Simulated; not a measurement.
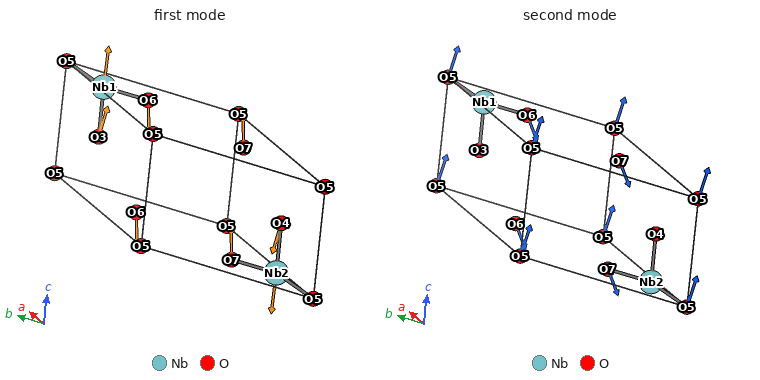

The system is Nb₂O₅ (C2/m, No. 12; 7 atoms in the cell); the picture shows the reference structure; its two panels give the patterns of the first and the second mode as arrows. The energy is mapped over two normal modes frozen in (zone-centre modes of the 7-atom cell of this scan). Coordinates scanned: (1) amplitude of mode 4 (122 cm⁻¹), largest displacement; (2) amplitude of mode 12 (294 cm⁻¹), largest displacement. Nothing is relaxed (the cell and all other modes fixed). Grid: 11 × 11 points; 66 points were computed and 55 follow by symmetry. Points are written as (first, second). All energies are given in meV per cell relative to the lowest grid point. Computed with an electronic-structure code, DFT PBE, scalar-relativistic, plane waves, PAW. Settings: cutoff 520 eV, k-mesh 8×8×8, gaussian smearing 0.05 eV, no spin polarisation.

Its coordinates:

```xyz
7
Lattice="6.4872 -1.9222 0.0107 6.4872 1.9222 0.0107 -0.0521 0.0000 4.0284" Properties=species:S:1:pos:R:3 pbc="T T T"
Nb   11.0298    0.0000    3.7740
Nb    1.8926    0.0000    0.2758
O    11.0334    0.0000    1.9965
O     1.8890    0.0000    2.0534
O     0.0000    0.0000    0.0000
O     8.8829    0.0000    0.0303
O     4.0394    0.0000    4.0195
```

Range: amplitude of mode 4 (122 cm⁻¹), largest displacement from −0.202 to 0.202 Å; amplitude of mode 12 (294 cm⁻¹), largest displacement from −0.140 to 0.140 Å.

> What will the energy surface look like?

The lowest grid point is at (0.000 Å, 0.000 Å). No other kind of well shows on this grid. The highest grid point, (−0.202 Å, −0.140 Å), lies 430 meV above the lowest. The gap on the k-mesh is 2.4 eV at the lowest point and runs from 2.2 to 2.4 eV over the map.

```
second ↓, first →  −0.202  −0.162  −0.121  −0.081  −0.040  0.000  0.040  0.081  0.121  0.162  0.202
            0.140     430     311     221     158     120    105    111    136    179    238    312
            0.112     385     267     179     117      80     67     74    101    146    206    283
            0.084     350     233     146      85      50     38     46     74    120    182    260
            0.056     325     209     122      63      28     17     26     55    102    165    244
            0.028     310     195     108      49      15      4     14     44     91    155    234
            0.000     305     190     104      45      11      0     10     40     87    151    231
           −0.028     310     195     108      49      15      4     14     44     91    155    234
           −0.056     325     209     122      63      28     17     26     55    102    165    244
           −0.084     350     233     146      85      50     38     46     74    120    182    260
           −0.112     385     267     179     117      80     67     74    101    146    206    283
           −0.140     430     311     221     158     120    105    111    136    179    238    312
```

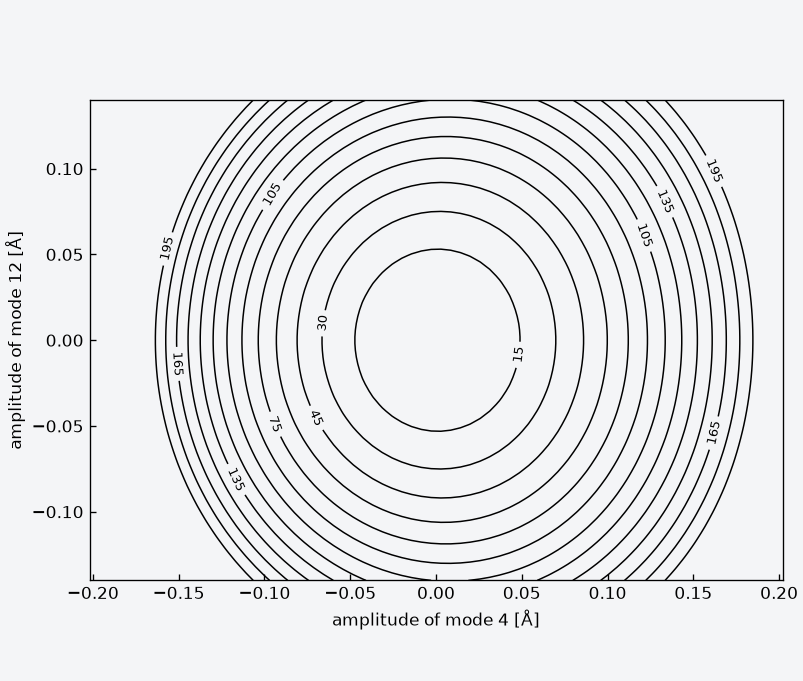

In the figure: contour lines labelled in meV (none above 195). Between grid points the surface is interpolated.

The whole map (66 points run) took 17 min on 4 threads of Arm Neoverse V2, on a shared host.

PAW datasets: the set soft_1.
